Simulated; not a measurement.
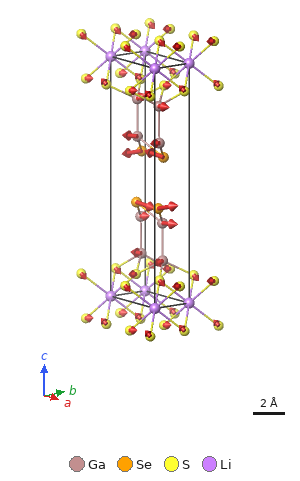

A relaxation of crystalline LiGa$_{8}$Se$_{4}$S$_{4}$ (set up in P2/m). The starting structure is drawn; red arrows show the displacements (the part carried along by the change of the cell is left out), 30 times their true length.

Style: ball-and-stick. Shown: the cell of the calculation, slightly off an axis.

Case: 1 Li put on empty site 1 of 2 host cells, relaxed.

All numbers below come from DFT PBE+D3(BJ), scalar-relativistic, plane waves, PAW. Set-up: plane-wave cutoff 420 eV; k-point mesh 10 × 10 × 2; occupations gaussian; smearing width 0.1 eV; no spin polarisation; cell and atoms relaxed; force threshold 0.025 eV/Å; at most 70 steps.

Describe the change and its energy.

Answer. After 3 accepted moves (5 points after the start) the energy has fallen by 0.7 meV per atom. The largest force component goes from 0.086 to 0.0086 eV/Å. The pressure goes from −0.01 to 0.00 GPa. The line search rejected the trial step at point 3 of the run, counted from 0. The SCF was repeated once at an unchanged geometry on a basis and grid sized afresh for the cell, which shifted the energy by less than 0.05 meV per atom at most. The largest moves relative to the cell, 0.056 Å, are those of Se atoms. By element the largest moves are Se 0.056 Å, Ga 0.043 Å, S 0.022 Å. Li stays in place. The volume changes by +0.1 %, with a 7.409 → 7.451 Å (+0.6 %), b 3.730 → 3.695 Å (−0.9 %), c 15.820 → 15.813 Å (0.0 %), β 90.0° → 90.1°, γ 120.2° → 119.7°. Some distances before and after: Li–S 2.664 → 2.643 Å, Ga–S 2.395 → 2.379 Å, Ga–S 2.415 → 2.427 Å, Ga–Ga 2.474 → 2.486 Å. The space group stays P2/m (No. 10). The run took 10 min on 2 threads of Intel(R) Xeon(R) Platinum 8259CL CPU @ 2.50GHz (Skylake/Cascade Lake), on a shared host, peak memory 2.4 GiB.
